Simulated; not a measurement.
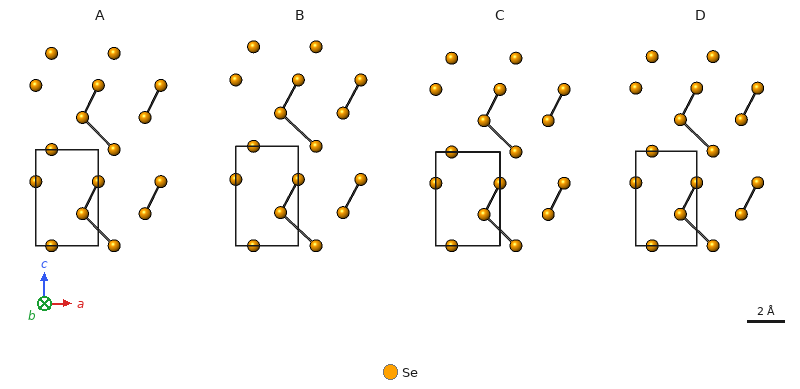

4 geometries from one relaxation of a crystal of Se (a generated structure, set up in P3_121) (coarse preliminary run), in shuffled order. A ball-and-stick model of the cell of the calculation, repeated 2 × 1 × 2 with one cell outlined, seen along the b axis.

Case: Te → Se on all its sites, cell and atoms relaxed.

Method: DFT PBEsol, scalar-relativistic, plane waves, PAW. Set-up: plane-wave cutoff 420 eV; k-point mesh 6 × 6 × 4; occupations gaussian; smearing width 0.1 eV; no spin polarisation; cell and atoms relaxed; force threshold 0.05 eV/Å; at most 60 steps.

Question: Put them in the order of the run, from the start to the converged end.

Answer: B, D, A, C. They are steps 0, 1, 2, 5, at +0.256 eV per cell of the calculation, +67.2 meV per cell of the calculation, +13.1 meV per cell of the calculation relative to the last. After 4 accepted moves (5 points after the start) the energy has fallen by 0.256 eV per cell of the calculation. Largest force component: 0.73 eV/Å at the start, 0.042 eV/Å at the end. The pressure goes from −5.91 to 0.38 GPa. The SCF was repeated once at an unchanged geometry on a basis and grid sized afresh for the cell, which shifted the energy by 0.1 meV per cell of the calculation at most. The largest moves relative to the cell, 0.14 Å, are those of Se atoms. The drawn cell changes as follows: a = b 3.933 → 4.037 Å (+2.6 %), c 5.420 → 5.110 Å (−5.7 %); the volume changes by −0.7 %. Among the contacts that change: Se–Se 2.647 → 2.431 Å. Bond angles that change, for instance: Se–Se–Se 101.5° → 103.7°. The space group stays P3_121 (No. 152).

Time and hardware: the PBEsol cell relaxation behind this (3 atoms in its input) took 30 s of wall time on one thread of Arm Neoverse V1, with a peak memory of 0.31 GiB. Launch command: `dft run input.yaml --threads 1 --pin off --max-ram 2560MiB --backend cpu --events-out ev --progress --plain --runs-dir out`. The host was shared, and the program was a development build.
